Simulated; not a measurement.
Cell and atoms:

```cif
data_structure
_symmetry_space_group_name_H-M 'P 1'
_symmetry_Int_Tables_number 1
_cell_length_a 3.1113
_cell_length_b 3.1113
_cell_length_c 3.1113
_cell_angle_alpha 90.000
_cell_angle_beta 90.000
_cell_angle_gamma 90.000
_cell_volume 30.12
loop_
_atom_site_label
_atom_site_type_symbol
_atom_site_fract_x
_atom_site_fract_y
_atom_site_fract_z
_atom_site_occupancy
Mo1 Mo 0.00000 0.00000 0.00000 1
Mo2 Mo 0.50000 0.50000 0.50000 1
```

Question: Interpret the file: composition, symmetry and coordination.

Answer: The element is molybdenum. The symmetry is that of Im-3m (No. 229), on a body-centred cubic lattice. It adopts the structure known as body-centred cubic (W type). The cell holds two atoms. Each Mo has eight Mo in a cubic arrangement at 2.69 Å. Some metal-metal contacts may not be counted. The bonds build a three-dimensional framework.

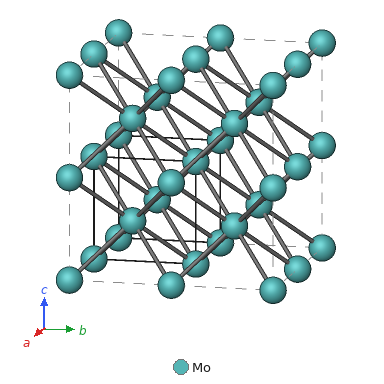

Crystal structure, ball-and-stick style, seen slightly off an axis. The drawing covers 2×2×2 cells, and the solid lines enclose one conventional unit cell. Colours: molybdenum teal.

Its origin is a structure listed in the Materials Project. Earlier steps of the study may have refined or changed the cell and positions. A calculation with the program used it as input.

Timing: the LDA single point behind this (32 atoms in its input) took 19 s of wall time on 4 threads of Arm Neoverse V1, with a peak memory of 2.7 GiB. Launch command: `dft run input.yaml --threads 4 --pin off --max-ram 8192MiB --backend cpu --events-out ev --progress --plain --runs-dir out`. The host was shared, so the time is rough. The program was a development build.
